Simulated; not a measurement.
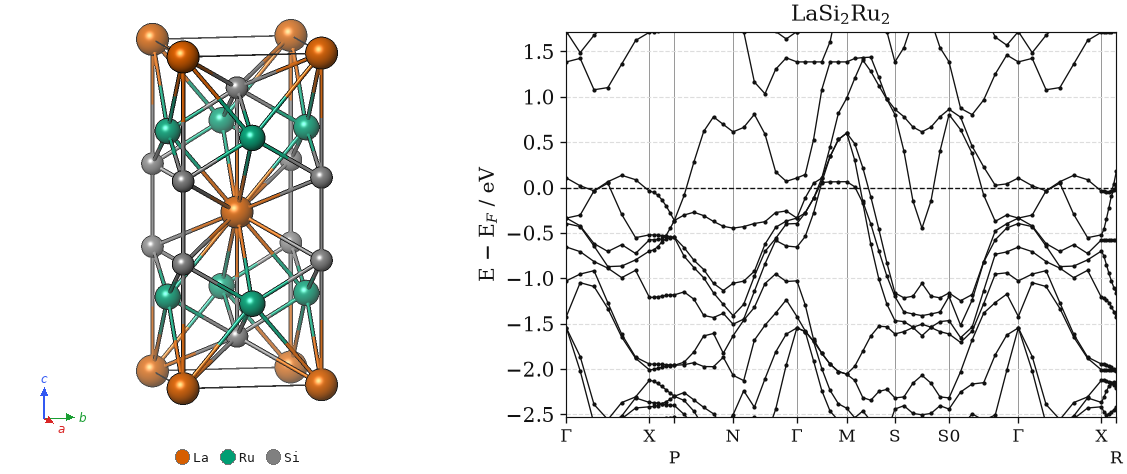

Band structure of LaSi2Ru2, space group I4/mmm (No. 139), 5 atoms in the cell, a database entry, rescaled, beside the structure. Level of theory: DFT with PBE, PAW plane waves, no spin polarisation, 9×9×9 k mesh, 420 eV cutoff. Energies are counted from the Fermi level. The path runs straight from each named point to the next. The path has few k points, so lines between them are rough.

A metal: bands cross the Fermi level along this path. At S the nearest levels lie 1.16 eV below and 0.81 eV above the Fermi level.

The atoms aren't at rest in this cell (largest force 1.5 eV/Å), so the relaxed material can differ.

Run time: the run behind this (5 atoms in its input) took 58 s of wall time on one thread (processor not recorded). The program was a development build.
